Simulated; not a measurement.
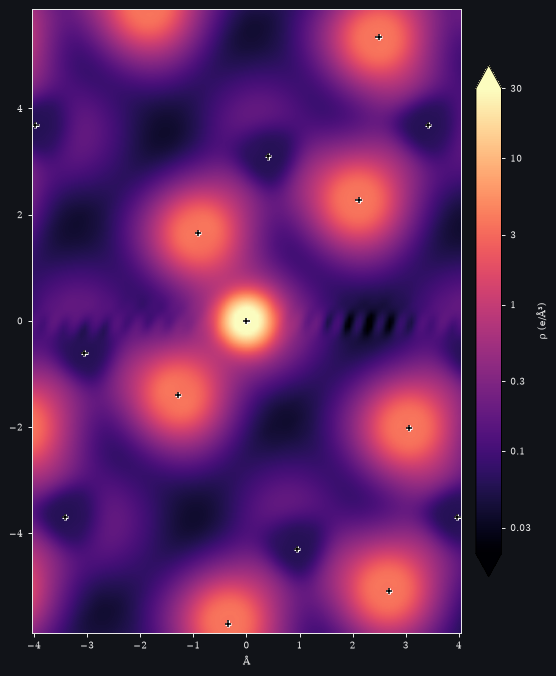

The valence pseudo-density on a plane through atoms (crosses mark nuclei in the plane).

Level of theory: DFT PBE, scalar-relativistic, plane waves, PAW.

Candidates:
A. Al17GeN18 (cell charge +1, with a compensating background) (cell with a defect), a = 7.39 Å, b = 7.39 Å, c = 7.39 Å, α = 78.93°, β = 78.93°, γ = 78.93°. 
B. AlSi15C16 (cell with a defect), a = 7.59 Å, b = 7.59 Å, c = 7.59 Å, α = 109.47°, β = 109.47°, γ = 109.47°. Spin-polarised.
C. Cd15GaTe16 (cell with a defect), a = 11.47 Å, b = 11.47 Å, c = 11.47 Å, α = 109.47°, β = 109.47°, γ = 109.47°. Spin-polarised.

Q: Which system is this?

A: Candidate A: Al17GeN18 on the (011̄) plane of the calculation cell, which holds Ge, Al and N. Al–N (1.91 Å): ρ at the midpoint is about 0.66 e/Å³. Ge–N (1.89 Å): ρ at the midpoint is about 0.89 e/Å³.

Time and hardware: 3 timed runs behind this (PBE relaxation; inputs of 32 to 36 atoms) took 18 s to 2.2 min of wall time each, on 8 threads of Arm Neoverse V1. The hosts were shared, so the times are rough. The program was a development build.
